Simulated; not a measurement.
System: Cs2KBiCl6.

Space group Fm-3m. Spin-orbit coupling, left out here, splits and shifts the levels of such heavy elements, by tenths of an eV up to several eV. The cell comes from a database of computed structures, not from a measurement.

```
K Cs Bi Cl
1.0
    11.49453    0.00000    0.00000
     0.00000   11.49453    0.00000
     0.00000    0.00000   11.49453
K Cs Bi Cl
4 8 4 24
Direct
  0.50000 0.00000 0.00000
  0.00000 0.50000 0.00000
  0.00000 0.00000 0.50000
  0.50000 0.50000 0.50000
  0.75000 0.25000 0.25000
  0.25000 0.75000 0.25000
  0.25000 0.25000 0.75000
  0.75000 0.75000 0.75000
  0.25000 0.25000 0.25000
  0.75000 0.75000 0.25000
  0.75000 0.25000 0.75000
  0.25000 0.75000 0.75000
  0.00000 0.00000 0.00000
  0.50000 0.50000 0.00000
  0.50000 0.00000 0.50000
  0.00000 0.50000 0.50000
  0.23670 0.00000 0.00000
  0.73670 0.50000 0.00000
  0.73670 0.00000 0.50000
  0.23670 0.50000 0.50000
  0.00000 0.00000 0.23670
  0.50000 0.50000 0.23670
  0.50000 0.00000 0.73670
  0.00000 0.50000 0.73670
  0.76330 0.00000 0.00000
  0.26330 0.50000 0.00000
  0.26330 0.00000 0.50000
  0.76330 0.50000 0.50000
  0.00000 0.23670 0.00000
  0.50000 0.73670 0.00000
  0.50000 0.23670 0.50000
  0.00000 0.73670 0.50000
  0.50000 0.26330 0.00000
  0.00000 0.76330 0.00000
  0.00000 0.26330 0.50000
  0.50000 0.76330 0.50000
  0.50000 0.00000 0.26330
  0.00000 0.50000 0.26330
  0.00000 0.00000 0.76330
  0.50000 0.50000 0.76330
```

These are results of an electronic-structure code, DFT PBE, scalar-relativistic, plane waves, PAW, not measurements.

Which states lie at the band edges, or at the Fermi level if it is a metal?

Answer. It is gapped, with a Kohn–Sham gap of 4.0 eV on the k-point mesh.
- The top of the valence band: Cl 3p (95 %) by Löwdin projection on a minimal orbital set; in space Cl about 90 %, Bi little, K little and Cs little.
- The bottom of the conduction band: Bi 6p (65 %) and Cl 3p (25 %) by Löwdin projection on a minimal orbital set; in space Cl about 60 %, Bi about 35 %, K little and Cs little. The two measures disagree here: the projection uses a minimal set of atomic orbitals, while the spatial cells share out diffuse density by volume.

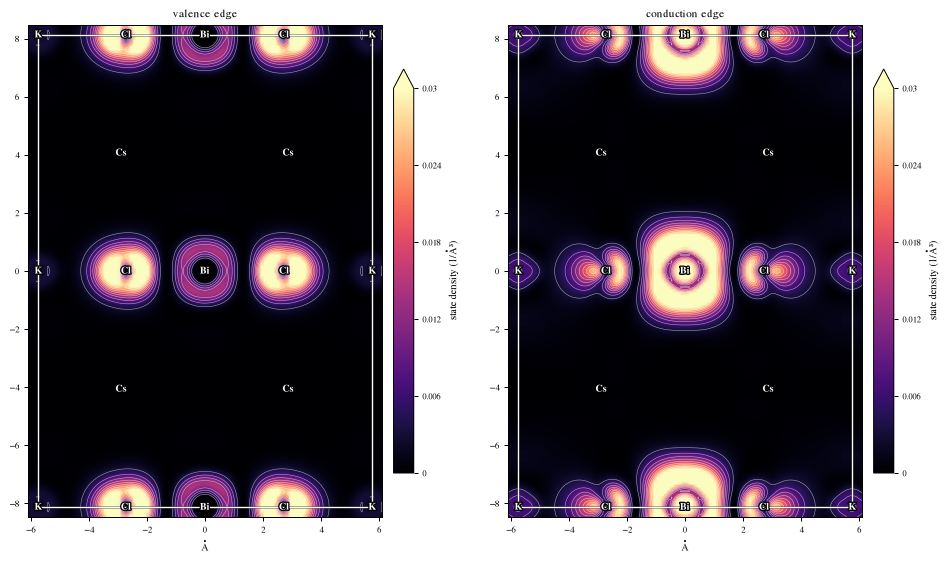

Computed densities of these states (windows −0.6 to 0.0 eV and +4.0 to +4.6 eV about the valence-band maximum) on the (110) plane of the conventional cell.

In a PAW calculation such maps are meaningful between the atoms, not at the nuclei.

Cost of the run: 7.8 s on 2 threads of Arm Neoverse V1, on a shared host, peak memory 0.8 GiB.
